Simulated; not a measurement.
System: AlN, space group P6_3mc (No. 186).

Starting cell:
```
CELL_PARAMETERS angstrom
3.11100 0.00000 0.00000
-1.55550 2.69421 0.00000
0.00000 0.00000 4.97800
ATOMIC_POSITIONS crystal
Al 0.33333 0.66667 0.00000
Al 0.66667 0.33333 0.50000
N 0.33333 0.66667 0.38500
N 0.66667 0.33333 0.88500
```

Calculation: one atom of a crystal moved along a line, all else fixed, by plane-wave density functional theory with PAW datasets, free energies less that of the undisturbed cell, pressure positive in compression; scalar-relativistic. Level: PBE, no spin polarisation.

- wave cutoff: 420 eV
- k mesh: 12×12×6
- occupations: Gaussian
- smearing width: 0.05 eV
- k shift: (0, 0, 0) (mesh steps)
- start: as given
- moved atom: 3
- direction: (−0.8251, −0.4764, 0.3037) (Cartesian unit vector)

What does the calculation give for the energy change, force along the direction (sum over moved atoms), pressure and gap on the k mesh against displacement? The displacement takes the values −0.20, −0.16, −0.12, −0.08, −0.04, 0.00, 0.08, 0.12, 0.16, 0.20 Å.

The energy rises on both sides of the starting structure, which is therefore the lowest of these points. The energy change is 0.2370 eV/cell at displacement −0.20 Å and 0.4591 eV/cell at 0.20 Å; the lowest computed point is at displacement 0.00 Å (0.0000 eV/cell). The force along the direction (sum over moved atoms) falls from 2.07 eV/Å at displacement −0.20 Å to −5.24 eV/Å at 0.20 Å, and changes sign near 0.00 Å. The pressure goes from 6.068 GPa at displacement −0.20 Å to 7.658 GPa at 0.20 Å, not monotonically, with a low of 4.047 GPa at 0.00 Å. The gap on the k mesh stays open and runs from 3.978 eV at displacement −0.20 Å to 3.965 eV at 0.20 Å, with its largest value, 4.165 eV, at −0.04 Å.

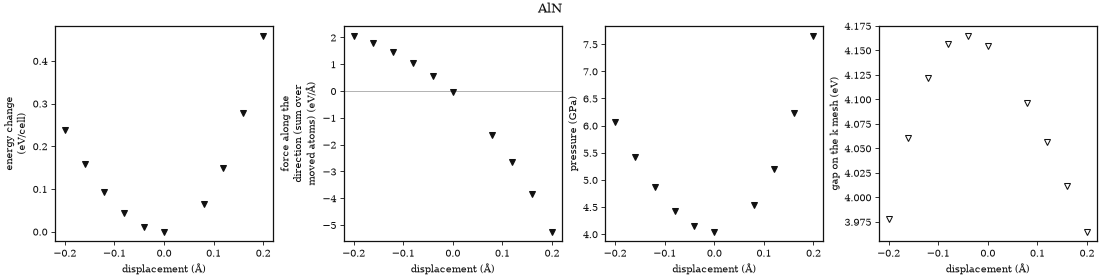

Keep in mind: reference crystal is not relaxed.

Cost: 10 of the runs behind this (PBE single point; inputs of 4 atoms) took 3.7 to 6.6 s of wall time each (median 4.7 s), on 1 to 2 threads of Arm Neoverse V2. Launch command of the longest: `dft run input.yaml --threads 2 --pin off --max-ram 5120MiB --backend cpu --events-out ev --progress --plain --runs-dir out`. The hosts were shared with other jobs. The program was a development build.
